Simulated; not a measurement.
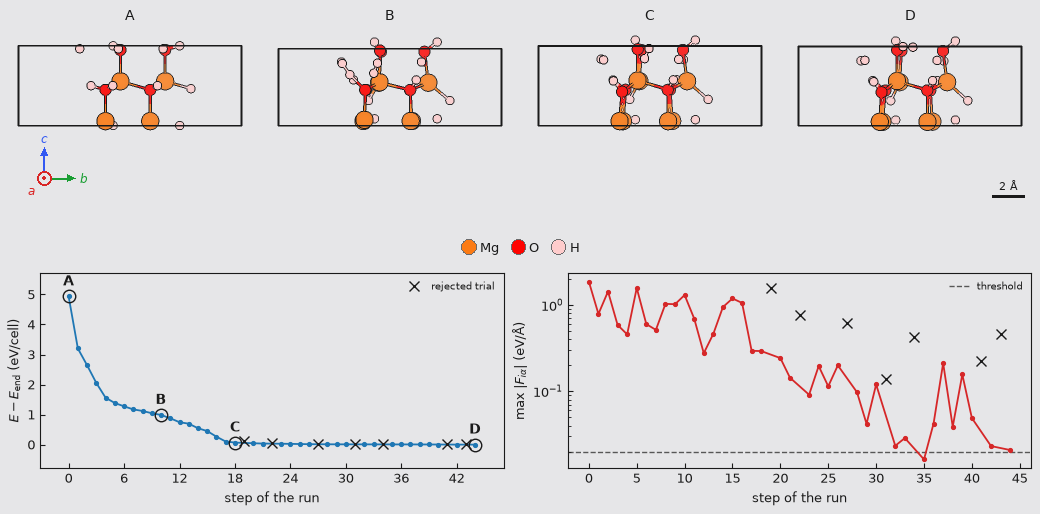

Frames of a relaxation of a wire of composition MgH₂O, marked on the history of the run. A ball-and-stick model of the cell of the calculation, with the vacuum cut short (origin shifted), seen along the a axis.

Case: wire along [0 0 1], 14 atoms a period, capped with H.

These are results of an electronic-structure code, DFT PBE, scalar-relativistic, plane waves, PAW, not measurements.

The input:
```yaml
crystal:
  lattice:
    - [16.8, 0.0, 0.0]
    - [0.0, 16.4, 0.0]
    - [0.0, 0.0, 5.1181270582]
  atoms:
    - { symbol: Mg, position: [0.3520050558, 0.4416473711, 0.0061832458] }
    - { symbol: Mg, position: [0.5493316481, 0.4416473711, 0.0061832458] }
    - { symbol: Mg, position: [0.4506683519, 0.6167052577, 0.0061832458] }
    - { symbol: Mg, position: [0.4506683519, 0.3832947423, 0.5061832458] }
    - { symbol: Mg, position: [0.3520050558, 0.5583526289, 0.5061832458] }
    - { symbol: Mg, position: [0.6479949442, 0.3832947423, 0.5061832458] }
    - { symbol: Mg, position: [0.5493316481, 0.5583526289, 0.5061832458] }
    - { symbol: O, position: [0.3520050558, 0.4416473711, 0.3984167542] }
    - { symbol: O, position: [0.5493316481, 0.4416473711, 0.3984167542] }
    - { symbol: O, position: [0.4506683519, 0.6167052577, 0.3984167542] }
    - { symbol: O, position: [0.4506683519, 0.3832947423, 0.8984167542] }
    - { symbol: O, position: [0.3520050558, 0.5583526289, 0.8984167542] }
    - { symbol: O, position: [0.6479949442, 0.3832947423, 0.8984167542] }
    - { symbol: O, position: [0.5493316481, 0.5583526289, 0.8984167542] }
    - { symbol: H, position: [0.2668076728, 0.3912589139, 0.9131251033] }
    - { symbol: H, position: [0.4506683519, 0.7174821722, 0.9131251033] }
    - { symbol: H, position: [0.4506683519, 0.2825178278, 0.4131251033] }
    - { symbol: H, position: [0.2668076728, 0.6087410861, 0.4131251033] }
    - { symbol: H, position: [0.6479949442, 0.2825178278, 0.4131251033] }
    - { symbol: H, position: [0.7331923272, 0.4336831995, 0.4131251033] }
    - { symbol: H, position: [0.6345290311, 0.6087410861, 0.4131251033] }
    - { symbol: H, position: [0.3039576945, 0.4132306249, 0.4508972183] }
    - { symbol: H, position: [0.4506683519, 0.6735387502, 0.4508972183] }
    - { symbol: H, position: [0.4506683519, 0.3264612498, 0.9508972183] }
    - { symbol: H, position: [0.3039576945, 0.5867693751, 0.9508972183] }
    - { symbol: H, position: [0.6479949442, 0.3264612498, 0.9508972183] }
    - { symbol: H, position: [0.6960423055, 0.4117114885, 0.9508972183] }
    - { symbol: H, position: [0.5973790094, 0.5867693751, 0.9508972183] }
basis:
  ecutwfc: 420
kpoints:
  mp_grid: { grid: [1, 1, 7] }
hamiltonian:
  xc: pbe
scf:
  occupations: { method: gaussian, width: 0.05 }
output:
  forces: true
  stress: true
  eigenvalues: true
  populations: true
  write_density: true
  write_potential: true
  elf: true
  volumetric_format: npy
relax:
  adjacent_minimum: "off"
  f_tol: 0.02
  max_steps: 45
  cell: { fix: [a, b, alpha, beta, gamma], stress_tol: 0.03 }
```

Command:
```bash
dft run input.yaml --threads 4 --pin off --max-ram 11264MiB --backend cpu --events-out ev --progress --plain --runs-dir out
```

Describe the path.

The relaxation stopped without meeting its thresholds, so the last structure isn't shown to be converged. It used up its limit of 45 steps. The atom that moves furthest relative to the centre of the atoms is H27 (2.86 Å). By element the largest moves are H 2.86 Å, O 0.40 Å, Mg 0.40 Å. Along the periodic axis the drawn cell goes c 5.118 → 5.072 Å (−0.9 %). Some distances before and after: O13–H27 0.970 → 3.943 Å, H20–H27 2.473 → 0.757 Å, Mg6–H20 1.720 → 2.741 Å, Mg6–O13 2.008 → 1.903 Å. New near contacts form, among them: H20–H27 (2.47 → 0.76 Å). Near contacts open, among them: Mg6–H20 (1.72 → 2.74 Å), O13–H27 (0.97 → 3.94 Å). Bond angles that change, for instance: O8–Mg1–H15 106.1° → 139.5°, O12–Mg5–H18 106.1° → 138.3°, O13–Mg6–H19 106.1° → 135.8°. The energy falls by 4.933 eV per cell of the calculation in 37 accepted moves (44 points after the start). The largest force component goes from 1.9 to 0.021 eV/Å. The line search rejected the trial steps at points 19, 22, 27, 31, 34, 41, 43 of the run, counted from 0. From step 0 to 10: H27 moves most (0.91 Å), energy −3.946 eV per cell of the calculation. From step 10 to 18: H27 moves most (1.32 Å), energy −0.919 eV per cell of the calculation. From step 18 to 44: H27 moves most (0.85 Å), energy −68.3 meV per cell of the calculation.

A run of the PBE cell relaxation behind this (28 atoms in its input) lasted 13 min of wall time on 4 threads of Intel Xeon Platinum 8488C (Sapphire Rapids), with a peak memory of 2.5 GiB. The host was shared, and the program was a development build.
